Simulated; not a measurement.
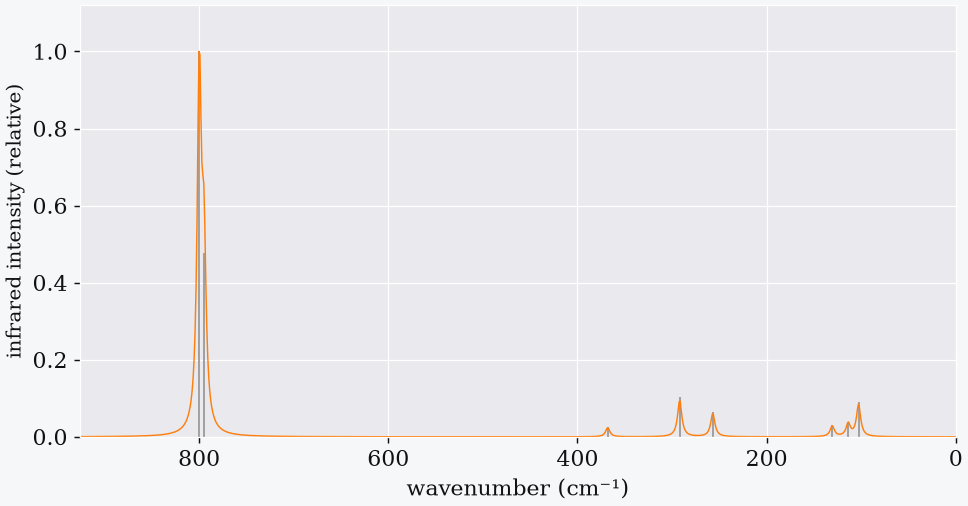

Infrared spectrum of the zone-centre phonons for BaWO₄, space group I4_1/a (No. 88). Lines are broadened by Lorentzians of 5.3 cm⁻¹ full width; the spectrum is scaled to its strongest line. These are zero-field (TO) frequencies; inactive modes don't show.

The strongest infrared line is at 799.8 cm⁻¹, followed by 794.9 (48 % of it), 291.9 (10 % of it) and 102.8 (9 % of it).

Method: infrared-active and silent optical phonons at the zone centre of an insulator with atoms at rest in the given cell, intensity summed over the level, zero macroscopic field, imaginary frequencies are negative; PAW. Level: PBEsol, no spin polarisation.

```
    setting   value
wave cutoff  420 eV
     k mesh   6×6×6
occupations   fixed
   pressure   0 GPa
```

The given structure:
```yaml
crystal:
  lattice:
    - [-2.80288, 2.80288, 6.27613]
    - [2.80288, -2.80288, 6.27613]
    - [2.80288, 2.80288, -6.27613]
  atoms:
    - { symbol: Ba, position: [0.25000, 0.75000, 0.50000] }
    - { symbol: Ba, position: [0.50000, 0.50000, 0.00000] }
    - { symbol: W, position: [0.75000, 0.25000, 0.50000] }
    - { symbol: W, position: [0.00000, 0.00000, 0.00000] }
    - { symbol: O, position: [0.15169, 0.04893, 0.35963] }
    - { symbol: O, position: [0.68930, 0.79206, 0.64037] }
    - { symbol: O, position: [0.06070, 0.45794, 0.85963] }
    - { symbol: O, position: [0.54206, 0.40169, 0.60276] }
    - { symbol: O, position: [0.20794, 0.84831, 0.89724] }
    - { symbol: O, position: [0.95107, 0.31070, 0.10276] }
    - { symbol: O, position: [0.79893, 0.93930, 0.39724] }
    - { symbol: O, position: [0.59831, 0.20107, 0.14037] }
```

Input file:
```
crystal:
  lattice:
    - [-2.8028848674, 2.8028848674, 6.2761314681]
    - [2.8028848674, -2.8028848674, 6.2761314681]
    - [2.8028848674, 2.8028848674, -6.2761314681]
  atoms:
    - { symbol: Ba, position: [0.25, 0.75, 0.5] }
    - { symbol: Ba, position: [0.5, 0.5, 0.0] }
    - { symbol: W, position: [0.75, 0.25, 0.5] }
    - { symbol: W, position: [0.0, 0.0, 0.0] }
    - { symbol: O, position: [0.1516880625, 0.0489274331, 0.3596302669] }
    - { symbol: O, position: [0.6892971661, 0.7920577955, 0.6403697331] }
    - { symbol: O, position: [0.0607028339, 0.4579422045, 0.8596302669] }
    - { symbol: O, position: [0.5420577955, 0.4016880625, 0.6027606294] }
    - { symbol: O, position: [0.2079422045, 0.8483119375, 0.8972393706] }
    - { symbol: O, position: [0.9510725669, 0.3107028339, 0.1027606294] }
    - { symbol: O, position: [0.7989274331, 0.9392971661, 0.3972393706] }
    - { symbol: O, position: [0.5983119375, 0.2010725669, 0.1403697331] }
basis:
  ecutwfc: 420
kpoints:
  mp_grid: { grid: [6, 6, 6] }
hamiltonian:
  xc: pbesol
scf:
  occupations: { method: fixed }
output:
  eigenvalues: true
phonons:
  method: dfpt
  dielectric: true
  rigid_motions: translations
```

Launched with:
```bash
dft run input.yaml --threads 4 --pin off --max-ram 12288MiB --backend cpu --events-out ev --progress --plain --runs-dir out
```

Cost: the PBEsol phonon run behind this took 4 min on 4 threads of AMD EPYC 9R45 (Zen 5), with a peak memory of 5.5 GiB. The host was shared, and the program was a development build.
